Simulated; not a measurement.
**YOF (021): surface energy and levels**

Aim: for YOF, compute energy, relaxation and work function or band edges of the (021) face.

Program: an electronic-structure code. Level of theory: DFT PBE, scalar-relativistic, plane waves, PAW. These are calculated values, not measurements.

2 further runs of the same task are left out: 2 set aside as unsound or not needed.

### 1 The starting structure

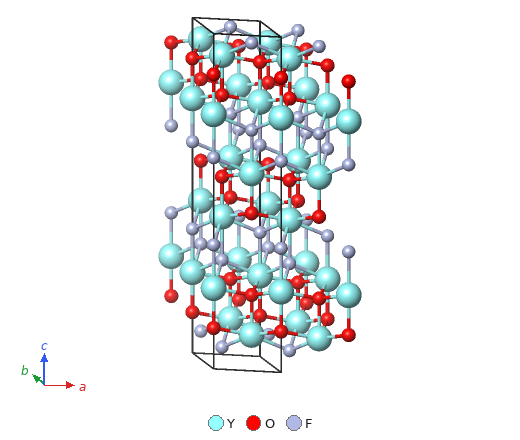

Start, viewed slightly off an axis; yttrium light teal, oxygen red, fluorine light blue. 2×2×1 cells are drawn. The cell drawn here is the conventional one.

As a file:

```cif
data_structure
_symmetry_space_group_name_H-M 'P 1'
_symmetry_Int_Tables_number 1
_cell_length_a 6.7406
_cell_length_b 6.7406
_cell_length_c 6.7406
_cell_angle_alpha 32.917
_cell_angle_beta 32.917
_cell_angle_gamma 32.917
_cell_volume 80.47
loop_
_atom_site_label
_atom_site_type_symbol
_atom_site_fract_x
_atom_site_fract_y
_atom_site_fract_z
_atom_site_occupancy
Y1 Y 0.24083 0.24083 0.24083 1
Y2 Y 0.75917 0.75917 0.75917 1
O1 O 0.12181 0.12181 0.12181 1
O2 O 0.87819 0.87819 0.87819 1
F1 F 0.37007 0.37007 0.37007 1
F2 F 0.62993 0.62993 0.62993 1
```

It is the result of an earlier relaxation at this level (volume 13.41 Å³/atom; gap on the mesh: 4.98 eV).

Bulk energy on matching settings, from an earlier run: -1743.6128 eV/atom.

### 2 Cutting the (021) slab

Miller indices refer to the conventional cell of the relaxed bulk, R-3m (No. 166): a = 3.820 Å, b = 3.820 Å, c = 19.109 Å, α = 90.00°, β = 90.00°, γ = 120.00°.

The slab is a (021) slab, 10.3 Å thick as cut, with 15 Å of vacuum; its outer planes are YOF (top) and YOF (bottom).

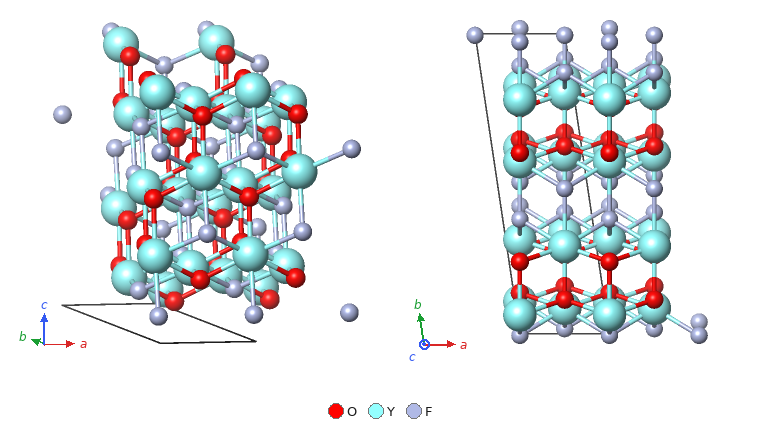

The slab as cut, seen from the side (left, normal up) and from above (right); oxygen red, yttrium light teal, fluorine light blue. 2×1 surface cells are drawn, with atoms on the cell's edges repeated; the outline under the slab is one cell, and the vacuum is left out.

### 3 Single point on the unrelaxed (021) slab

A dipole layer in the vacuum cancels the field that periodic copies would set up if the slab's two faces differ.

input.yaml

```yaml
crystal:
  lattice:
    - [3.8195034302, 0.0, 0.0]
    - [-1.9097517151, 12.7868824142, 0.0]
    - [0.0, 0.0, 25.2954737472]
  atoms:
    - { symbol: O, position: [0.8351016453, 0.6702032906, 0.2964957318] }
    - { symbol: "Y", position: [0.9237034449, 0.8474068899, 0.3042486751] }
    - { symbol: F, position: [0.0199155027, 0.0398310054, 0.3126675405] }
    - { symbol: F, position: [0.2133548904, 0.4267097807, 0.329594111] }
    - { symbol: "Y", position: [0.3095669481, 0.6191338962, 0.3380129764] }
    - { symbol: O, position: [0.3981687477, 0.7963374955, 0.3457659197] }
    - { symbol: O, position: [0.5795251096, 0.1590502193, 0.3616351864] }
    - { symbol: "Y", position: [0.6681269093, 0.3362538186, 0.3693881297] }
    - { symbol: F, position: [0.764338967, 0.5286779341, 0.3778069951] }
    - { symbol: F, position: [0.9577783547, 0.9155567094, 0.3947335656] }
    - { symbol: "Y", position: [0.0539904124, 0.1079808249, 0.403152431] }
    - { symbol: O, position: [0.1425922121, 0.2851844242, 0.4109053743] }
    - { symbol: O, position: [0.323948574, 0.647897148, 0.426774641] }
    - { symbol: "Y", position: [0.4125503736, 0.8251007473, 0.4345275843] }
    - { symbol: F, position: [0.5087624314, 0.0175248628, 0.4429464498] }
    - { symbol: F, position: [0.7022018191, 0.4044036381, 0.4598730202] }
    - { symbol: "Y", position: [0.7984138768, 0.5968277536, 0.4682918856] }
    - { symbol: O, position: [0.8870156764, 0.7740313529, 0.4760448289] }
    - { symbol: O, position: [0.0683720383, 0.1367440767, 0.4919140956] }
    - { symbol: "Y", position: [0.156973838, 0.313947676, 0.4996670389] }
    - { symbol: F, position: [0.2531858957, 0.5063717914, 0.5080859044] }
    - { symbol: F, position: [0.4466252834, 0.8932505668, 0.5250124748] }
    - { symbol: "Y", position: [0.5428373411, 0.0856746823, 0.5334313402] }
    - { symbol: O, position: [0.6314391408, 0.2628782816, 0.5411842835] }
    - { symbol: O, position: [0.8127955027, 0.6255910054, 0.5570535502] }
    - { symbol: "Y", position: [0.9013973023, 0.8027946047, 0.5648064935] }
    - { symbol: F, position: [0.9976093601, 0.9952187201, 0.573225359] }
    - { symbol: F, position: [0.1910487478, 0.3820974955, 0.5901519294] }
    - { symbol: "Y", position: [0.2872608055, 0.574521611, 0.5985707949] }
    - { symbol: O, position: [0.3758626051, 0.7517252103, 0.6063237381] }
    - { symbol: O, position: [0.557218967, 0.1144379341, 0.6221930049] }
    - { symbol: "Y", position: [0.6458207667, 0.2916415334, 0.6299459482] }
    - { symbol: F, position: [0.7420328244, 0.4840656488, 0.6383648136] }
    - { symbol: F, position: [0.9354722121, 0.8709444242, 0.655291384] }
    - { symbol: "Y", position: [0.0316842698, 0.0633685397, 0.6637102495] }
    - { symbol: O, position: [0.1202860695, 0.240572139, 0.6714631928] }
    - { symbol: O, position: [0.3016424314, 0.6032848628, 0.6873324595] }
    - { symbol: "Y", position: [0.390244231, 0.7804884621, 0.6950854028] }
    - { symbol: F, position: [0.4864562888, 0.9729125775, 0.7035042682] }
basis:
  ecutwfc: 420
kpoints:
  mp_grid: { grid: [7, 2, 1] }
hamiltonian:
  xc: pbe
scf:
  occupations: { method: gaussian, width: 0.05 }
output:
  forces: true
  stress: true
  eigenvalues: true
  write_density: true
  write_potential: true
  elf: true
  volumetric_format: npy
efield:
  axis: 3
  dipole_correction: true
  ramp_width: 0.04
```

Run with:

```
dft run input.yaml --threads 4 --pin off --max-ram 10240MiB --backend cpu --events-out ev --progress --plain --runs-dir out
```

Standard output (excerpt; [...] marks lines left out):

```text
Warning: crystal.symmetry: narrowed to the stabiliser of the k-point mesh — unitary ops 2 → 1; excluded 1 operation that carries a point of the 7×2×1 mesh (shift [0, 0, 0]) off the mesh (the run samples exactly the mesh kpoints.mp_grid names, as under crystal.symmetry.detect: false, and [...]
Warning: RAYON_NUM_THREADS=4 ignored (pool sized by the plan → 4); use --threads N
[...]
Pseudopotentials: kind: paw
Pseudopotential: O, paw, valence charge 6, recommended cutoff 420 eV (normal), O.paw
Pseudopotential: Y, paw, valence charge 11, recommended cutoff 420 eV (normal), Y.paw
Pseudopotential: F, paw, valence charge 7, recommended cutoff 420 eV (normal), F.paw
Functional definition: PBE
[...]
Crystal: 39 atoms, lattice volume = 1235.419 Å³
Basis set: ecut = 420 eV, 24233 PW (Γ), exchange–correlation on 54×180×360 points (8 copies of the dense FFT grid, shifted against one another)
Bands: 195, of which v1, the nominal top of the filled ones, is band 156 counted from 1 (155 counted from 0)
Symmetry: 1 space group operations
k-points: 8 of 14 (time reversal used)
[...]
SCF iter   1: F=—  HF=-67989.949564 eV  |F-HF|=—  |Δ(HF+E_count)|=         —  Δρ=3.56e-3  dr2=5.36e-1  ethr=1.77e-3  p=-0.049 e·Å  D=-7.11e-3 V/Å  ΔV_dip=0.18 eV  dr2_dipole=9.26e-4  V_vac-E_F(+/−)=3.92/3.74 eV  ⟨swp⟩=6.1  Hψ=6511  notcnv=0  defer=212
[...]
SCF iter  18: F=-67989.869894 eV  HF=-67989.869894 eV  |F-HF|=2.60e-9  |Δ(HF+E_count)|=   7.97e-9  Δρ=4.52e-7  dr2=3.11e-9  ethr=3.21e-11  p=-0.070 e·Å  D=-1.03e-2 V/Å  ΔV_dip=0.26 eV  dr2_dipole=1.83e-12  V_vac-E_F(+/−)=3.75/3.49 eV  ⟨swp⟩=10.0  Hψ=9577  notcnv=0
[...]
WARN: The output density's exchange-correlation potential varies sharply where the density is thin. Do not read a vacuum level from v_tot or v_xc, or from such a field of the output density. On a cell that repeats whose density bears no net charge and no dipole along the vacuum's axis use [...]
SCF converged after 18 iterations
Free energy (F): -67989.869894 eV
[...]
E sigma→0 (E₀):  -67989.869223 eV
Entropy (-TS):   -0.001342 eV (-0.034 meV/atom)
Fermi energy:    1.857399 eV
Dipole field:    D = -0.010302 V/Å  (p = -0.070337 e·Å, saw-weighted, corrected)
Work function:   Φ+ = 3.7520 eV   Φ− = 3.4915 eV
Levels:          The Fermi level and band energies are counted from a zero that moves with the ramp; work functions are not
[...]
--- Forces (eV/Å), atoms counted from 1 ---
  atom   1  O      0.00000482     1.19991046    -0.13588746
  atom   2  Y     -0.00000377     0.13188342     2.97844900
  atom   3  F      0.00000122    -2.46677360    -0.85560953
  atom   4  F      0.00000631     0.08039322    -0.54682045
  atom   5  Y      0.00000599    -0.78829589     0.21948495
  atom   6  O      0.00000070     1.16586573    -1.65033825
  atom   7  O      0.00000567     1.67473415     1.00631667
  atom   8  Y     -0.00000265    -1.92810083     0.92123005
[...]
--- Stress (GPa, compression-positive) ---
       -0.859926       0.000107      -0.000032
        0.000107      -3.800353       0.226322
       -0.000032       0.226322      -1.121637
  P = ⅓ Tr σ = -1.9273 GPa (-19.273 kbar)
--- Band table (eV; the first three rows and the last of 8) ---
[...]
```

Run time: 68 s. Hardware: 4 threads of Intel Xeon 6975P-C (Granite Rapids), shared host; peak memory 4.8 GiB.

This gives gap on the mesh 0.15 eV (a mesh can miss band crossings, so it may be none); dipole along +c -0.070 e·Å per cell.

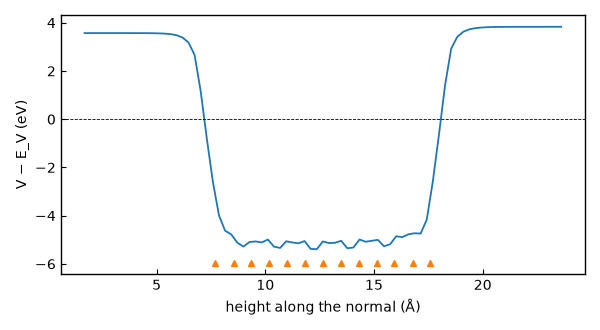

Plane-averaged electrostatic potential energy of an electron across the slab, counted from the valence-band top; triangles mark the atomic planes. The flat parts are the vacuum levels.

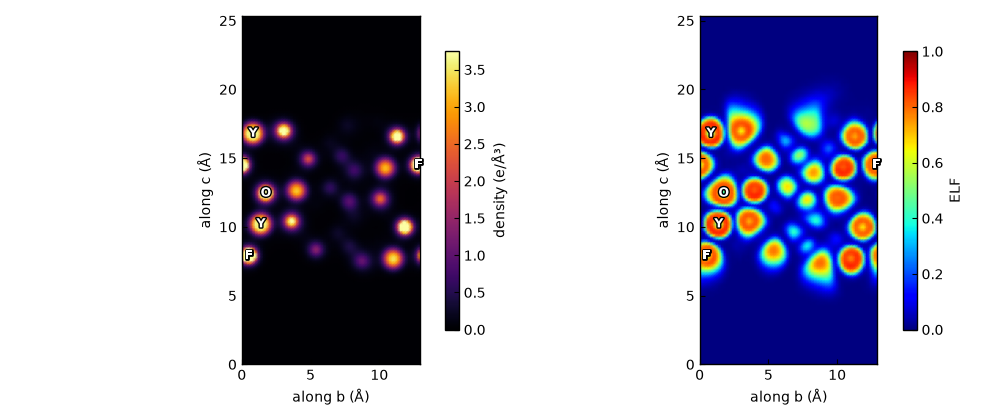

Density (left) and ELF (right) in a lattice plane of the grid's cell (edges 12.93 and 25.30 Å, at 0.032 of the third edge), which holds F and Y and O. Only atoms in the plane are labelled; the density scale stops at 3.75 e/Å³. Both are smooth fields of the valence electrons: close to the nuclei they are not physical.

Outside the cores ELF peaks at 0.87 beside O, off the lines to its neighbours, 0.7 Å from O; 0.84 in the shell around O, 0.6 Å from O; 0.83 in the shell around F, 0.6 Å from F.

[end of part 1 of 2]
